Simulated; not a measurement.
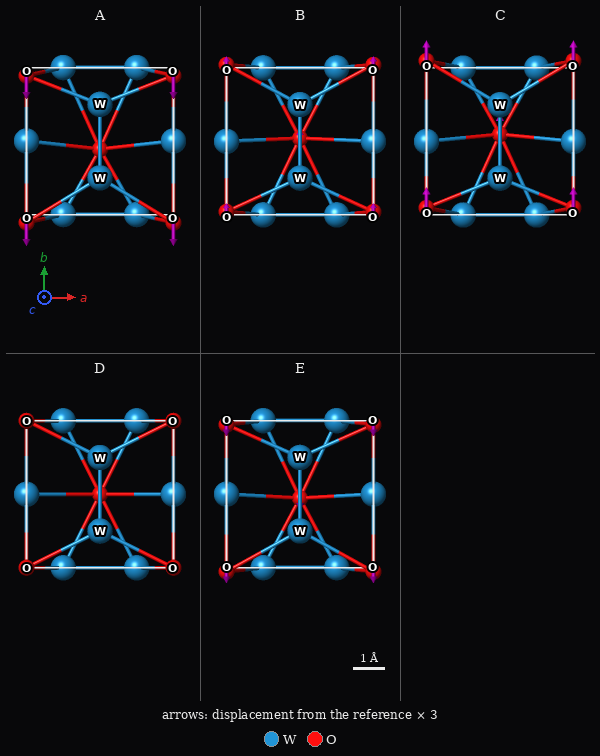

Energy scan for solid W₃O (Pm-3n), in which a normal mode at the zone centre (one arbitrary combination within a set of 3 degenerate modes) is frozen in with the cell fixed, the amplitude being the largest displacement of an atom. The picture is a ball-and-stick view of the cell of the calculation, seen along the c axis. Purple arrows: displacements from the reference.

These are results of DFT PBEsol, scalar-relativistic, plane waves, PAW, not measurements. Settings: plane-wave cutoff 420 eV; k-point mesh 8 × 8 × 8; occupations gaussian; smearing width 0.15 eV; no spin polarisation. Energies (free energies at the smearing named) are counted from the relaxed crystal.

Rank the frames from lowest to highest energy.

Lowest first: A (the amplitude −0.26 Å, −316 meV/cell), C (the amplitude 0.2275 Å, −243 meV/cell), E (the amplitude −0.13 Å, −80 meV/cell), B (the amplitude 0.0975 Å, −45 meV/cell), D (the amplitude 0.00 Å, 0 meV/cell). Over the whole scan: the harmonic wavenumber of the mode is 279i cm⁻¹, so the reference is unstable against it. The lowest computed point lies at the amplitude −0.26 Å and 0.26 Å (by symmetry) (−316 meV/cell). A local maximum lies at 0.00 Å (0 meV/cell). The energy is still falling at the end of the range, so the minimum along this coordinate lies there or beyond. At the ends of the scan the energy is −316 meV/cell (−0.26 Å) and −316 meV/cell (0.26 Å). The reference isn't the lowest point: the distortion gains at least 316 meV/cell.

Wall time of the runs, where recorded: PBEsol single point (9 runs, 8 atoms), 18 to 26 s each; PBEsol phonon run, 95 s. They ran on 2 threads of Intel Xeon at 2.5 GHz (Skylake/Cascade Lake) or Intel Xeon at 2.7 GHz. Launch command: `dft run input.yaml --threads 2 --pin off --max-ram 5120MiB --backend cpu --events-out ev --progress --plain --runs-dir out`. This isn't a like-for-like benchmark. The hosts were shared with other jobs. The program was a development build.
